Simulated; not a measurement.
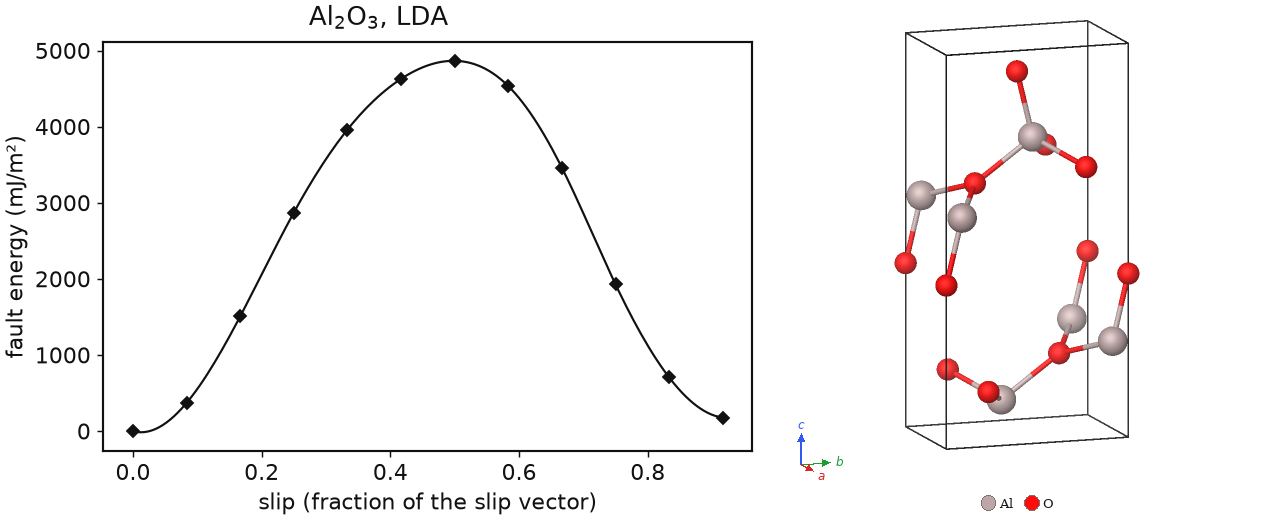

The plot gives the computed fault energy against slip for Al₂O₃, space group Pnnm (No. 58). The cell is drawn beside the plot.

The given structure:
```yaml
crystal:
  lattice:
    - [0.00000, 0.00000, -2.97459]
    - [-4.59259, 0.00000, 0.00000]
    - [0.00000, 9.57312, 0.00000]
  atoms:
    - { symbol: Al, position: [0.50000, 0.58612, 0.74650] }
    - { symbol: Al, position: [0.50000, 0.41388, 0.08450] }
    - { symbol: Al, position: [0.00000, 0.08612, 0.58450] }
    - { symbol: Al, position: [0.00000, 0.91388, 0.24650] }
    - { symbol: O, position: [0.50000, 0.26844, 0.63819] }
    - { symbol: O, position: [0.00000, 0.00000, 0.41550] }
    - { symbol: O, position: [0.00000, 0.23156, 0.13819] }
    - { symbol: O, position: [0.00000, 0.76844, 0.69281] }
    - { symbol: O, position: [0.50000, 0.73156, 0.19281] }
    - { symbol: O, position: [0.50000, 0.50000, 0.91550] }
```

Method: rigid slide of a crystal across a plane by tilting cell vector c, one fault a cell, unrelaxed, by plane-wave density functional theory with PAW datasets, free energies less that of the undisturbed cell; scalar-relativistic. Level: LDA, no spin polarisation.

wave cutoff 420 eV; k mesh 8×5×3; occupations Gaussian; smearing width 0.05 eV; k shift (0, 0, 0) (mesh steps); start relaxed; height of the cut 0 (fraction of cell vector c); slip vector (1, -1) (multiples of cell vectors a and b).

From this curve and the settings, what does the calculation give for the shear traction and gap on the k mesh at the same points?

The shear traction goes from 0.00 GPa at slip 0.0000 to −6.67 GPa at 0.9167, not monotonically, with a high of 29.93 GPa at 0.1667 and a low of −33.28 GPa at 0.7500. The gap on the k mesh is zero at slip 0.4167 and 0.5000 and open elsewhere, at most 3.474 eV at 0.0000.

| slip (fraction of the slip vector) | shear traction (GPa) | gap on the k mesh (eV) |
| --- | --- | --- |
| 0.0000 | 0.00 | 3.474 |
| 0.0833 | 17.50 | 2.931 |
| 0.1667 | 29.93 | 2.020 |
| 0.2500 | 27.98 | 0.998 |
| 0.3333 | 19.43 | 0.170 |
| 0.4167 | 9.97 | 0.000 |
| 0.5000 | −0.13 | 0.000 |
| 0.5833 | −15.44 | 0.123 |
| 0.6667 | −30.72 | 0.958 |
| 0.7500 | −33.28 | 1.998 |
| 0.8333 | −18.62 | 2.977 |
| 0.9167 | −6.67 | 3.460 |

Note: gap closes along the scan on a mesh chosen for the insulator; odd k mesh can miss points on the zone edge.

Timing: 12 of the runs behind this (LDA single point; inputs of 10 atoms) took 3.1 to 9.7 s of wall time each (median 7.8 s), on 2 threads of Intel Xeon Platinum 8488C (Sapphire Rapids). Launch command: `dft run input.yaml --threads 2 --pin off --max-ram 5120MiB --backend cpu --events-out ev --progress --plain --runs-dir out`. The hosts were shared, and the program was a development build.
